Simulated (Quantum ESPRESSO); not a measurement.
# Run report: HfS2, relaxation of cell and atoms (part 2 of 3)

The same run, continued: HfS2 (3 atoms in the cell); Kohn-Sham DFT of a periodic cell, rev-vdW-DF2, PseudoDojo 0.4.1 SR PBE standard, no spin polarisation (Quantum ESPRESSO 7.5); cutoff 789.13 eV, 8×8×5 k-mesh, fermi-dirac of 0.05 eV. The structure derives from a Materials Project entry.

Geometry of the input (Å; fractional positions):
```
3.6397  0.0000  0.0000
-1.8198  3.1520  0.0000
0.0000  0.0000  6.0556
Hf 0.0000  0.0000  0.0000
S  0.3333  0.6667  0.2360
S  0.6667  0.3333  0.7640
```

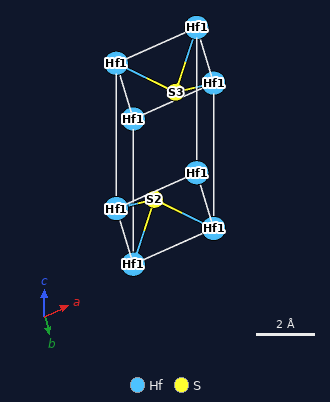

Fig. 1: The structure (ball-and-stick view of the cell of the calculation, seen at an oblique angle; atoms are numbered from 1 in the order of the input).

## The program's output, continued
```
   -55.2890 -23.9717 -23.9033 -23.8812  -6.1172  -4.7945   2.5011   3.6769
     3.9702   5.5093   6.2340   6.3128   8.6143   9.1059   9.7985  11.6978
    12.0905  13.1641  13.8900

          k = 0.0000 0.1443 0.2404 (  3515 PWs)   bands (ev):

   -55.2890 -23.9717 -23.9033 -23.8812  -6.0232  -4.9412   2.9897   3.5339
     3.9874   5.5273   5.6840   6.1787   8.5949   9.1020   9.9993  11.7466
    12.2611  13.6826  14.2579

          k = 0.0000 0.2887 0.0000 (  3510 PWs)   bands (ev):

   -55.2868 -23.9720 -23.9575 -23.8966  -5.7038  -4.7810   2.8051   3.4425
     4.0460   4.1623   5.6629   6.2711   8.3183   9.8628  10.1365  12.0588
    12.3428  14.1266  14.5610

          k = 0.0000 0.2887 0.1202 (  3496 PWs)   bands (ev):

   -55.2868 -23.9720 -23.9576 -23.8966  -5.6757  -4.8155   2.6983   3.5560
     4.0522   4.1253   5.7330   6.3665   8.2477   9.8746  10.3985  11.6802
    12.1534  13.9646  14.3188

          k = 0.0000 0.2887 0.2404 (  3495 PWs)   bands (ev):

   -55.2868 -23.9720 -23.9576 -23.8966  -5.5892  -4.9275   2.8074   3.3881
     4.1290   4.3727   5.7133   6.0733   8.2222   9.9046  10.5558  11.5081
    12.1860  13.8525  14.2468

          k = 0.0000 0.4330 0.0000 (  3498 PWs)   bands (ev):

   -55.2846 -24.0384 -23.9447 -23.9119  -5.2339  -4.7816   2.3340   3.6213
     3.8847   4.2208   5.4153   5.4363   8.0438  10.3952  10.6420  12.6318
    12.8284  13.9380  14.2225

          k = 0.0000 0.4330 0.1202 (  3498 PWs)   bands (ev):

   -55.2846 -24.0384 -23.9447 -23.9119  -5.2668  -4.7353   2.2195   3.3040
     4.1645   4.1741   5.5310   5.8085   7.9677  10.3926  10.6592  12.4658
    12.6037  13.4576  13.6011

          k = 0.0000 0.4330 0.2404 (  3489 PWs)   bands (ev):

   -55.2846 -24.0383 -23.9448 -23.9119  -5.2416  -4.7619   2.1763   3.1594
     4.1304   4.4483   5.5827   5.8806   7.8972  10.4227  10.6147  12.4621
    12.5131  13.1496  13.3634

          k = 0.0000-0.5774 0.0000 (  3498 PWs)   bands (ev):

   -55.2837 -24.0657 -23.9392 -23.9182  -5.1123  -4.6749   1.8635   3.8234
     4.1959   4.2468   4.8885   5.4182   7.9477  10.6365  10.6507  12.9123
    13.0812  13.3038  14.5765

          k = 0.0000-0.5774 0.1202 (  3494 PWs)   bands (ev):

   -55.2837 -24.0657 -23.9392 -23.9182  -5.1343  -4.6456   1.8338   3.5887
     4.1553   4.3137   5.2146   5.4832   7.9126  10.6328  10.6617  12.5767
    12.9096  13.5855  14.0938

          k = 0.0000-0.5774 0.2404 (  3492 PWs)   bands (ev):

   -55.2837 -24.0657 -23.9392 -23.9182  -5.1654  -4.6027   1.7821   3.3726
     4.0965   4.3571   5.5824   5.6795   7.8193  10.6261  10.6865  12.4168
    12.6723  13.1750  14.0820

          k = 0.1250 0.2165 0.0000 (  3499 PWs)   bands (ev):

   -55.2875 -23.9623 -23.9483 -23.8952  -5.8421  -4.7646   2.6977   3.4802
     4.0163   4.6168   5.5147   6.4839   8.8756   9.1901  10.1483  11.7734
    12.1054  14.0510  14.8810

          k = 0.1250 0.2165 0.1202 (  3501 PWs)   bands (ev):

   -55.2875 -23.9623 -23.9483 -23.8952  -5.7961  -4.8302   2.7972   3.4784
     4.0049   4.6609   5.5042   6.3125   8.9156   9.1203  10.2878  11.8381
    11.8990  14.3165  14.8551

          k = 0.1250 0.2165 0.2404 (  3509 PWs)   bands (ev):

   -55.2875 -23.9624 -23.9483 -23.8952  -5.7061  -4.9513   3.0122   3.3808
     4.0259   4.8076   5.4654   5.9804   8.9805   9.0399  10.5166  11.6139
    11.9285  14.6090  14.8930

          k = 0.1250 0.3608 0.0000 (  3487 PWs)   bands (ev):

   -55.2853 -24.0087 -23.9491 -23.9174  -5.3469  -4.8184   2.8849   3.4704
     3.6040   4.2469   4.9981   5.8817   8.6675   9.7814  10.7232  11.7355
    13.1375  14.3060  15.0631

          k = 0.1250 0.3608 0.1202 (  3492 PWs)   bands (ev):

   -55.2853 -24.0086 -23.9491 -23.9174  -5.3371  -4.8257   2.7259   3.2501
     3.9799   4.2138   5.0711   6.0240   8.5633   9.8573  10.7507  11.6522
    12.6694  14.0983  14.7825

          k = 0.1250 0.3608 0.2404 (  3491 PWs)   bands (ev):

   -55.2853 -24.0086 -23.9491 -23.9174  -5.2692  -4.9020   2.6791   3.0926
     4.1486   4.4422   5.0620   5.9403   8.5609   9.7589  10.7171  11.8448
    12.2979  14.0720  14.5141

          k = 0.1250 0.5052 0.0000 (  3498 PWs)   bands (ev):

   -55.2837 -24.0504 -23.9396 -23.9336  -5.0561  -4.7384   2.1504   3.5185
     4.2341   4.2511   4.7886   5.1687   8.5501  10.3259  10.6176  12.2806
    13.0728  14.3098  14.4792

          k = 0.1250 0.5052 0.1202 (  3492 PWs)   bands (ev):

   -55.2837 -24.0504 -23.9396 -23.9336  -5.0946  -4.6906   2.0991   3.3237
     4.1422   4.4002   4.8733   5.4587   8.4404  10.3412  10.6321  12.2103
    12.9680  14.0186  14.2136

          k = 0.1250 0.5052 0.2404 (  3494 PWs)   bands (ev):

   -55.2837 -24.0504 -23.9396 -23.9336  -5.1046  -4.6760   2.0643   3.1916
     4.1091   4.4890   4.9775   5.6475   8.3381  10.3134  10.6463  12.1990
    13.0537  13.5359  13.9064

          k = 0.2500 0.4330 0.0000 (  3486 PWs)   bands (ev):

   -55.2837 -24.0291 -23.9561 -23.9388  -4.9546  -4.8469   2.6246   3.3144
     3.7900   4.2251   4.5415   5.4216   9.1456   9.9563  10.5706  11.8252
    13.3338  14.0249  15.5742

          k = 0.2500 0.4330 0.1202 (  3494 PWs)   bands (ev):

   -55.2837 -24.0291 -23.9561 -23.9389  -4.9464  -4.8543   2.6060   3.1688
     3.8533   4.3650   4.5775   5.4155   9.1622   9.7890  10.6048  11.9142
    13.2581  14.3557  14.8540

          k = 0.2500 0.4330 0.2404 (  3504 PWs)   bands (ev):

   -55.2837 -24.0290 -23.9561 -23.9389  -4.9291  -4.8702   2.5756   3.0089
     3.9362   4.4325   4.7335   5.4182   9.2004   9.5411  10.6359  12.0247
    13.1782  14.5017  14.8913

          k = 0.2500 0.5774 0.0000 (  3496 PWs)   bands (ev):

   -55.2831 -24.0303 -23.9783 -23.9356  -4.8775  -4.7568   2.4805   3.2584
     3.5723   4.5291   4.5812   5.0792   9.1570  10.2489  10.4159  12.1294
    12.6649  13.9956  15.8016

          k = 0.2500 0.5774 0.1202 (  3492 PWs)   bands (ev):

   -55.2831 -24.0303 -23.9783 -23.9356  -4.8893  -4.7447   2.4941   3.1981
     3.5574   4.5594   4.6620   5.0682   9.1439  10.1702  10.3938  12.1798
    12.8628  14.1852  15.4346

          k = 0.2500 0.5774 0.2404 (  3508 PWs)   bands (ev):

   -55.2831 -24.0303 -23.9783 -23.9356  -4.9049  -4.7285   2.5098   3.1166
     3.5715   4.4795   4.7965   5.1354   9.1074  10.0955  10.3189  12.3065
    13.2626  14.3067  14.8257

          k = 0.0000 0.1443-0.1202 (  3515 PWs)   bands (ev):

   -55.2890 -23.9717 -23.9033 -23.8812  -6.1143  -4.8001   2.5306   3.6411
     4.0019   5.5809   6.1394   6.2750   8.6045   9.1229   9.7162  11.6411
    12.3661  13.2100  13.7855

          k = 0.0000 0.1443-0.2404 (  3515 PWs)   bands (ev):

   -55.2890 -23.9717 -23.9033 -23.8812  -6.0209  -4.9451   3.0237   3.5058
     4.0075   5.4670   5.7618   6.1206   8.5818   9.1124   9.9526  11.6702
    12.4395  13.8455  14.1113

          k = 0.0000 0.2887-0.1202 (  3496 PWs)   bands (ev):

   -55.2868 -23.9721 -23.9576 -23.8966  -5.6458  -4.8606   3.0355   3.2416
     4.1912   4.2293   5.5986   5.9926   8.3054   9.8844  10.1116  12.0679
    12.5061  14.0533  14.9232

          k = 0.0000 0.2887-0.2404 (  3495 PWs)   bands (ev):

   -55.2868 -23.9720 -23.9576 -23.8966  -5.5642  -4.9618   2.9983   3.2668
     4.1690   4.4377   5.6311   5.8456   8.2463   9.9089  10.3063  11.7700
    12.4039  14.0572  14.6500

          k = 0.0000 0.4330-0.1202 (  3498 PWs)   bands (ev):

   -55.2846 -24.0384 -23.9447 -23.9119  -5.1745  -4.8505   2.3573   3.4636
     4.2180   4.2373   5.1919   5.4328   8.0354  10.4242  10.5783  12.8142
    12.8419  13.5520  14.5446

          k = 0.0000 0.4330-0.2404 (  3489 PWs)   bands (ev):

   -55.2846 -24.0383 -23.9448 -23.9119  -5.1822  -4.8355   2.2588   3.2272
     4.1603   4.5272   5.4731   5.5247   7.9529  10.4424  10.5655  12.5800
    12.7439  13.1942  13.8914

          k =-0.1250 0.3608-0.1202 (  3492 PWs)   bands (ev):

   -55.2853 -24.0087 -23.9491 -23.9174  -5.2900  -4.8852   2.9228   3.2204
     3.8896   4.3768   4.9489   5.7195   8.7413   9.6225  10.7169  11.9137
    12.9362  14.3188  15.0080

          k =-0.1250 0.3608-0.2404 (  3491 PWs)   bands (ev):

   -55.2853 -24.0086 -23.9491 -23.9174  -5.2263  -4.9526   2.7821   3.0785
     4.1333   4.5387   4.9781   5.7365   8.6655   9.6257  10.7069  11.9563
    12.4404  14.4719  14.5685

          k =-0.1250 0.5052-0.1202 (  3492 PWs)   bands (ev):

   -55.2837 -24.0504 -23.9396 -23.9336  -5.0417  -4.7539   2.1490   3.4330
     4.1949   4.4012   4.8163   5.1694   8.5315  10.2777  10.6282  12.2797
    13.1891  13.9882  14.5426

          k =-0.1250 0.5052-0.2404 (  3494 PWs)   bands (ev):

   -55.2837 -24.0504 -23.9396 -23.9336  -5.0765  -4.7107   2.0944   3.2447
     4.1466   4.4630   4.9631   5.4772   8.3987  10.2742  10.6429  12.2277
    13.1694  13.7942  13.9127

     the Fermi energy is     7.2324 ev

!    total energy              =    -157.41962114 Ry
     estimated scf accuracy    <          5.5E-10 Ry
     smearing contrib. (-TS)   =      -0.00000005 Ry
     internal energy E=F+TS    =    -157.41962109 Ry

     The total energy is F=E-TS. E is the sum of the following terms:
     one-electron contribution =     -59.95207680 Ry
     hartree contribution      =      36.97469303 Ry
     xc contribution           =     -41.32549683 Ry
     ewald contribution        =     -93.11674049 Ry

     convergence has been achieved in  10 iterations

     Forces acting on atoms (cartesian axes, Ry/au):

     atom    1 type  1   force =     0.00000000    0.00000000    0.00000000
     atom    2 type  2   force =    -0.00000000   -0.00000000    0.00968456
     atom    3 type  2   force =    -0.00000000   -0.00000000   -0.00968456

     Total force =     0.013696     Total SCF correction =     0.000067

     Computing stress (Cartesian axis) and pressure

          total   stress  (Ry/bohr**3)                   (kbar)     P=        1.91
   0.00000098   0.00000000  -0.00000000            0.14        0.00       -0.00
   0.00000000   0.00000098  -0.00000000            0.00        0.14       -0.00
  -0.00000000  -0.00000000   0.00003704           -0.00       -0.00        5.45

     BFGS Geometry Optimization
     Energy error            =      2.0E-04 Ry
     Gradient error          =      9.7E-03 Ry/Bohr
     Cell gradient error     =      5.4E+00 kbar

     number of scf cycles    =   1
     number of bfgs steps    =   0

     enthalpy           new  =    -157.4196211374 Ry

     new trust radius        =       0.0096845608 bohr
     new conv_thr            =       0.0000000006 Ry

     new unit-cell volume =    469.27530 a.u.^3 (    69.53942 Ang^3 )
     density =      5.79331 g/cm^3

CELL_PARAMETERS (bohr)
   6.878137565   0.000000000  -0.000000000
  -3.439068782   5.956641862   0.000000000
  -0.000000000  -0.000000000  11.453951646

ATOMIC_POSITIONS (bohr)
Hf               0.0000000000        0.0000000000        0.0000000000
S               -0.0000000003        3.9710945745        2.7133753346
S                3.4390687826        1.9855472870        8.7405763117

     NEW-OLD atomic charge density approx. for the potential
     New effective cutoffs (rho, wfc):  231.73   57.99

     Self-consistent Calculation

[... 87 further cycles ...]
     iteration #  3     ecut=    58.00 Ry     beta= 0.50
     Davidson diagonalization with overlap
     ethr =  2.49E-04,  avg # of iterations =  2.0

     total energy              =    -157.41842841 Ry
     estimated scf accuracy    <       0.01591668 Ry

     iteration #  4     ecut=    58.00 Ry     beta= 0.50
     Davidson diagonalization with overlap
     ethr =  6.63E-05,  avg # of iterations =  1.1

     total energy              =    -157.42063631 Ry
     estimated scf accuracy    <       0.00089382 Ry

     iteration #  5     ecut=    58.00 Ry     beta= 0.50
     Davidson diagonalization with overlap
     ethr =  3.72E-06,  avg # of iterations =  2.8

     total energy              =    -157.42072742 Ry
     estimated scf accuracy    <       0.00015485 Ry

     iteration #  6     ecut=    58.00 Ry     beta= 0.50
     Davidson diagonalization with overlap
     ethr =  6.45E-07,  avg # of iterations =  2.1

     total energy              =    -157.42075067 Ry
     estimated scf accuracy    <       0.00000370 Ry

     iteration #  7     ecut=    58.00 Ry     beta= 0.50
     Davidson diagonalization with overlap
     ethr =  1.54E-08,  avg # of iterations =  3.8

     total energy              =    -157.42075286 Ry
     estimated scf accuracy    <       0.00000151 Ry

     iteration #  8     ecut=    58.00 Ry     beta= 0.50
     Davidson diagonalization with overlap
     ethr =  6.29E-09,  avg # of iterations =  2.0

     total energy              =    -157.42075317 Ry
     estimated scf accuracy    <       0.00000002 Ry

     iteration #  9     ecut=    58.00 Ry     beta= 0.50
     Davidson diagonalization with overlap
     ethr =  8.36E-11,  avg # of iterations =  4.0

     total energy              =    -157.42075318 Ry
     estimated scf accuracy    <          6.2E-09 Ry

     iteration # 10     ecut=    58.00 Ry     beta= 0.50
     Davidson diagonalization with overlap
     ethr =  2.60E-11,  avg # of iterations =  2.0

     total energy              =    -157.42075318 Ry
     estimated scf accuracy    <          1.3E-09 Ry

     iteration # 11     ecut=    58.00 Ry     beta= 0.50
     Davidson diagonalization with overlap
     ethr =  5.50E-12,  avg # of iterations =  2.0

     total energy              =    -157.42075318 Ry
     estimated scf accuracy    <          6.2E-11 Ry

     iteration # 12     ecut=    58.00 Ry     beta= 0.50
     Davidson diagonalization with overlap
     ethr =  2.59E-13,  avg # of iterations =  2.0

     End of self-consistent calculation

          k = 0.0000 0.0000 0.0000 (  3393 PWs)   bands (ev):

   -54.6789 -23.3623 -23.2606 -23.2606  -5.7952  -4.0525   2.4930   4.5657
     4.5657   7.2669   7.2669   7.3901   9.2585   9.2585   9.8343  12.6223
    12.6223  12.7676  13.0749

          k = 0.0000 0.0000 0.1245 (  3339 PWs)   bands (ev):

   -54.6788 -23.3624 -23.2606 -23.2606  -5.7181  -4.1929   2.8125   4.5813
     4.5813   6.7356   7.2131   7.2131   9.2420   9.2420   9.9986  12.7771
    12.7771  13.1751  13.3791

          k = 0.0000 0.0000 0.2489 (  3344 PWs)   bands (ev):

   -54.6788 -23.3626 -23.2606 -23.2606  -5.5597  -4.4481   3.5341   4.6074
     4.6074   5.6425   7.1279   7.1279   9.2148   9.2148  10.1157  13.0513
    13.0513  13.5185  14.4457

          k =-0.0000 0.1450 0.0000 (  3361 PWs)   bands (ev):

   -54.6779 -23.3567 -23.2901 -23.2673  -5.6149  -4.0830   2.7210   4.3725
     4.6583   6.2157   6.8553   7.3617   9.2360   9.7453  10.1095  12.2585
    12.6212  13.5386  14.2538

          k =-0.0000 0.1450 0.1245 (  3359 PWs)   bands (ev):

   -54.6779 -23.3567 -23.2901 -23.2673  -5.5424  -4.2035   2.9684   4.3847
     4.6439   6.0764   6.8948   6.9908   9.2273   9.7252  10.3712  12.3026
    12.5350  13.8570  14.4981

          k =-0.0000 0.1450 0.2489 (  3360 PWs)   bands (ev):

   -54.6779 -23.3569 -23.2901 -23.2673  -5.3857  -4.4385   3.5926   4.2005
     4.6737   6.0798   6.2538   6.8029   9.2041   9.7183  10.5935  12.3902
    12.7842  14.3537  14.8774
```

Time and hardware: the rev-vdW-DF2 cell relaxation behind this (3 atoms in its input) needed 11 min of wall time on one thread of Arm Neoverse V1. Command: `OMP_NUM_THREADS=1 pw.x -in pw.in > pw.out`. The host was shared with other jobs.
